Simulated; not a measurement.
```
CELL_PARAMETERS angstrom
2.36605 0.00000 -2.36605
0.00000 2.36605 -2.36605
5.52078 4.73210 3.94342
ATOMIC_POSITIONS crystal
B 0.73610 0.00000 0.79170
B 0.51388 0.66667 0.45837
B 0.29166 0.33333 0.12503
As 0.04166 0.33333 0.87503
As 0.81943 0.00000 0.54170
As 0.59721 0.66667 0.20837
```

Space group P1; not relaxed (largest force 1.6 eV/Å).

Computed with DFT LDA, scalar-relativistic, plane waves, PAW.

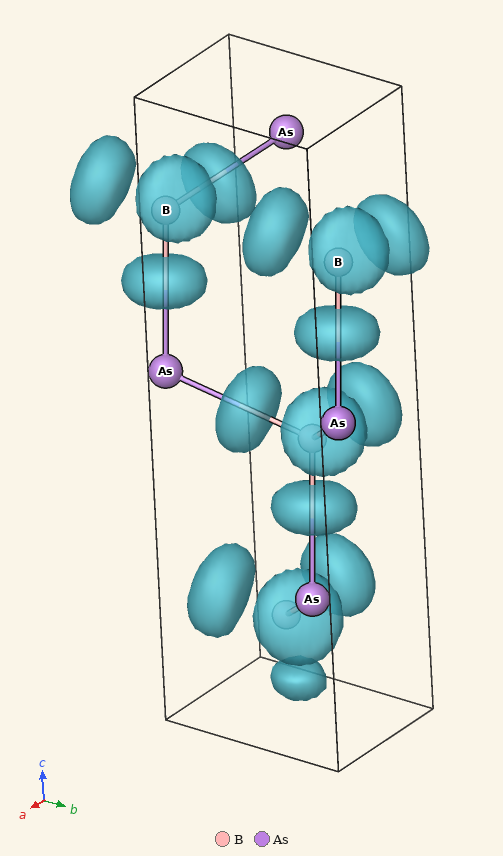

BAs. Isosurface of the electron localisation function at 0.75 (cyan), seen slightly off an axis. Only the valence region is drawn (cores and ρ < 0.01 e/Å³ removed). Sticks mark near contacts.

In a PAW calculation such maps are meaningful between the atoms, not at the nuclei.

Identify the bonds, lone pairs and shells in this picture.

The surface consists of twelve regions between bonded As–B atoms, counted in one cell of 6 atoms. Regions shared between cells count once. Along the contacts the grid gives the following. B–As (2.05 Å): the ELF peaks at about 0.90 between the atoms. B–As (2.33 Å): the ELF peaks at about 0.85 between the atoms.

Run time: the LDA single point behind this (6 atoms in its input) needed 65 s on 2 threads of Arm Neoverse N1, with a peak memory of 0.64 GiB. Command: `dft run input.yaml --threads 2 --pin off --max-ram 4096MiB --backend cpu --events-out ev --progress --plain --runs-dir out`. The host was shared with other jobs. The program was a development build.
